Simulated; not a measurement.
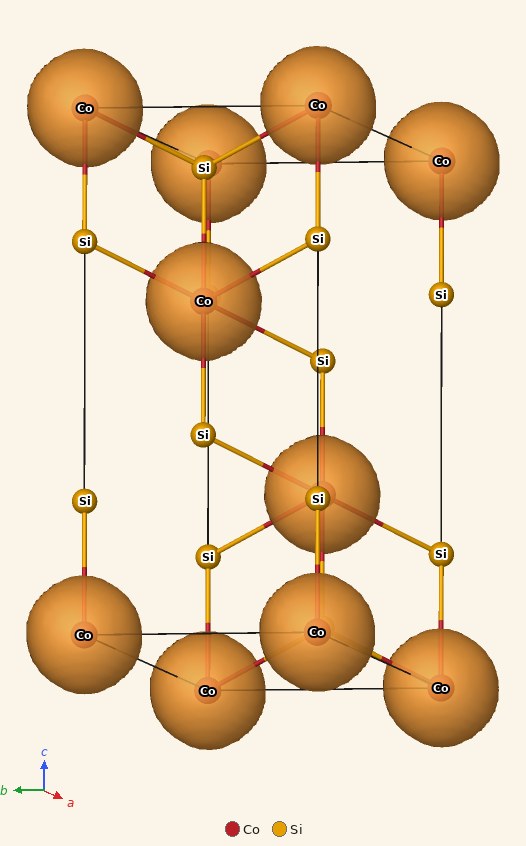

Figure. CoSi₂. Isosurface of the valence charge density (pseudo) at 0.6 e/Å³ (orange), seen at an oblique angle. Sticks mark near contacts.

Space group R-3m (the run itself found C2/m); a structure from a database of computed crystals, not necessarily the ambient phase; changed on purpose from its base cell (band edges of the strained film's bulk); computed pressure about −6 GPa in this cell; computed without spin polarisation.

Computed with an electronic-structure code, DFT r2SCAN, scalar-relativistic, plane waves, PAW.

Input

```
crystal:
  lattice:
    - [3.8492742244, 2.6807e-06, 0.0059788128]
    - [-1.9246347906, 3.3335706049, -0.0059788128]
    - [-1.920004955, 1.1085153776, 3.0173031139]
  atoms:
    - { symbol: Co, position: [0.0, 0.0, 0.0] }
    - { symbol: Si, position: [0.7458816676, 0.2541183324, 0.2394197014] }
    - { symbol: Si, position: [0.2541183324, 0.7458816676, 0.7605802986] }
basis:
  ecutwfc: 500
kpoints:
  mp_grid: { grid: [9, 9, 12] }
hamiltonian:
  xc: r2scan
scf:
  occupations: { method: gaussian, width: 0.1 }
output:
  forces: true
  stress: true
  eigenvalues: true
  write_density: true
  write_potential: true
  elf: true
  volumetric_format: npy
```

Launched as:

```sh
dft run input.yaml --threads 8 --pin off --max-ram 20480MiB --backend cpu --events-out ev --progress --plain --runs-dir out
```

Below, planes, directions and counts refer to the conventional cell (a = 3.85 Å, b = 3.85 Å, c = 9.06 Å, α = 90.18°, β = 89.82°, γ = 120.00°).

> How is the density connected at this value?

At this value the density breaks into separate islands; it holds about 60 % of the electrons treated as valence (semicore included). It bridges none of the near contacts. It is pinched off along the shortest Co–Si (2.30 Å) and Co–Si (2.34 Å) contacts. On the grid the lowest density along these lines, outside the cores, is 0.48 e/Å³ (Co–Si, 2.30 Å) and 0.47 e/Å³ (Co–Si, 2.34 Å).

> Does the calculation give a band gap?

It is gapless in this calculation (a metal or semimetal).

The r2SCAN single point behind this (3 atoms in its input) took 23 s of wall time on 8 threads of Intel Xeon at 2.1 GHz (Emerald Rapids), with a peak memory of 0.67 GiB. The host was shared, and the program was a development build.
